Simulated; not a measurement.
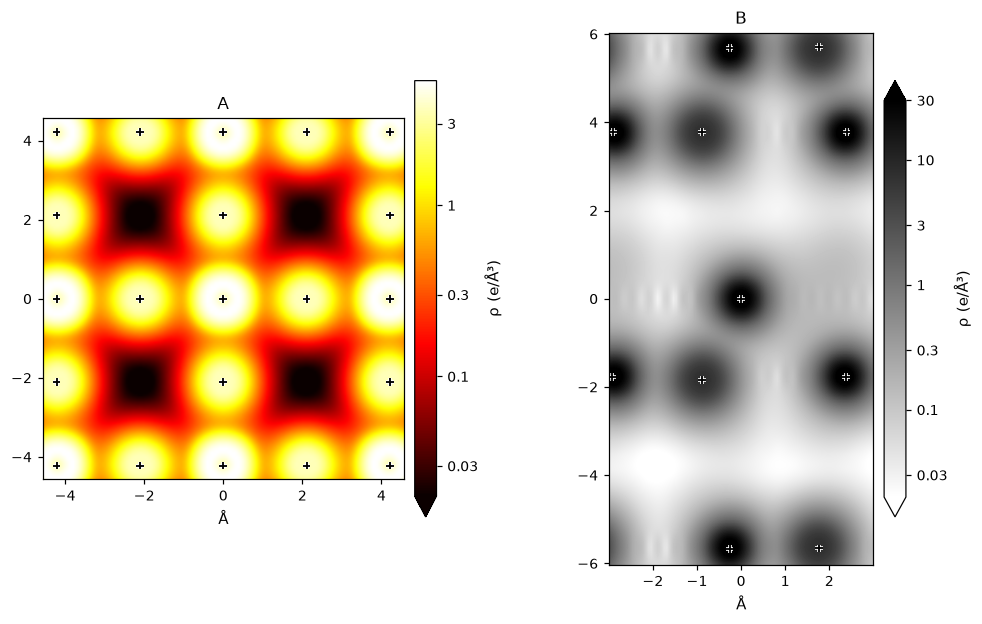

The valence electron density of 2 systems, each on a plane through atoms (crosses mark nuclei in the plane).

Theory: DFT PBE, scalar-relativistic, plane waves, PAW.

System 1: W$_{3}$N$_{4}$, the (001) plane of the conventional cell. Space group Pm-3m.

System 2: Zn$_{8}$O$_{7}$ (cell with a defect), the (011) plane of the calculation cell. 

```
Zn O
1.0
     0.00000    0.00000    5.29323
     6.55878    0.00000    0.00000
    -3.27939    5.68007    0.00000
Zn O
8 7
Direct
  0.54530 0.33333 0.16667
  0.49621 0.33188 0.66594
  0.49621 0.83406 0.16812
  0.49621 0.83406 0.66594
  0.99375 0.17777 0.32223
  0.99375 0.17777 0.85554
  0.99375 0.64446 0.32223
  0.99685 0.66667 0.83333
  0.87995 0.32932 0.66466
  0.87995 0.83534 0.17068
  0.87995 0.83534 0.66466
  0.37766 0.17109 0.32891
  0.37766 0.17109 0.84219
  0.37766 0.65781 0.32891
  0.37791 0.66667 0.83333
```

Which map belongs to which system?

Answer. Panel A is system 1, W$_{3}$N$_{4}$: the plane holds W and N. W–N (2.11 Å): ρ is about 0.7 e/Å³ halfway. Panel B is system 2, Zn$_{8}$O$_{7}$: the plane holds Zn and O. Zn–O (2.00 Å): ρ is about 0.56 e/Å³ halfway.

Wall times: PBE cell relaxation (7 atoms), 7.1 s on 2 threads of Intel Xeon 6975P-C (Granite Rapids); PBE relaxation (15 atoms), 30 s on 4 threads of virtual AMD Turin (Zen 5). Each time covers all that its run computed. The hosts were shared with other jobs. The program was a development build.
